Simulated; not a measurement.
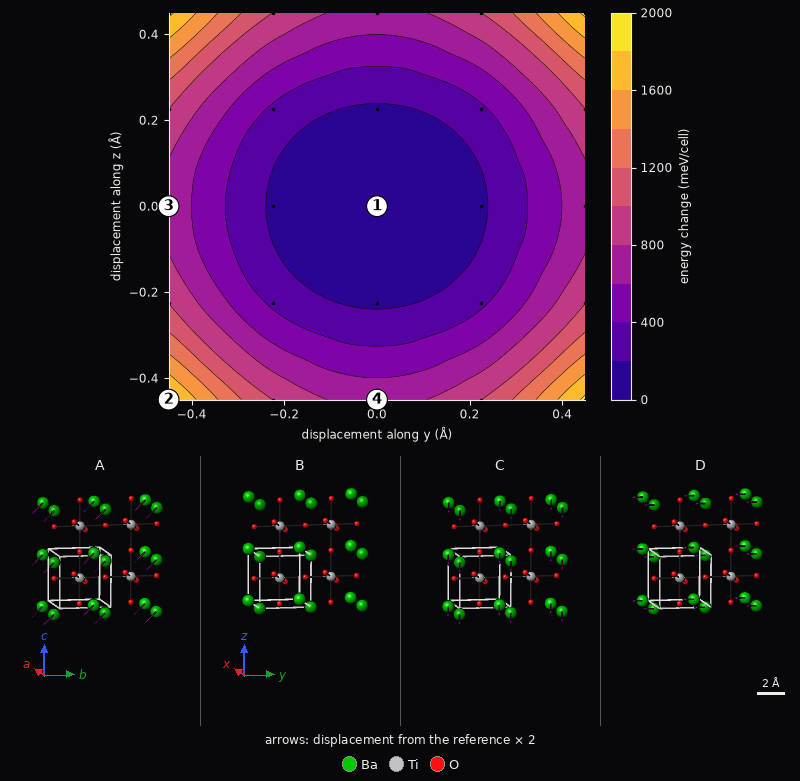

Crystalline BaTiO3 (Pm-3m): the Ba atom (one in each cell of 5 atoms) is moved over the plane of the Cartesian directions y and z, all else fixed. The map is interpolated between the computed points (dots). The frames are shuffled; each belongs to one numbered point. A ball-and-stick model of the cell of the calculation, repeated 1 × 2 × 2 with one cell outlined, seen nearly along the normal of the scanned plane, with a slight tilt. Purple arrows: displacements from the reference.

The calculation used DFT r2SCAN, scalar-relativistic, plane waves, PAW. (plane-wave cutoff 500 eV; k-point mesh 8 × 8 × 8; occupations gaussian; smearing width 0.05 eV; no spin polarisation). Energies (free energies at the smearing named) are counted from the relaxed crystal.

**Which frame belongs to which numbered point?**

Point 1 is frame B, at (0.000, 0.000) and 0 meV/cell; 2 is frame A, at (−0.450, −0.450) and 1843 meV/cell; 3 is frame D, at (−0.450, 0.000) and 733 meV/cell; 4 is frame C, at (0.000, −0.450) and 733 meV/cell. In pairs of (displacement along y (Å); displacement along z (Å)): the lowest computed point lies at (0.000, 0.000) (0 meV/cell), the highest at (−0.450, −0.450), (0.450, 0.450), (0.450, −0.450), (−0.450, 0.450) (1843 meV/cell).  Over the ranges scanned the energy rises by about as much along both axes.

Run times: 9 of the runs behind this (r2SCAN single point; inputs of 5 atoms) took 12 to 36 s of wall time each (median 20 s), on 1 to 2 threads of Arm Neoverse V2 or Intel Xeon 6975P-C (Granite Rapids). Launch command of the longest: `dft run input.yaml --threads 2 --pin off --max-ram 5120MiB --backend cpu --events-out ev --progress --plain --runs-dir out`. The hosts were shared, and the program was a development build.
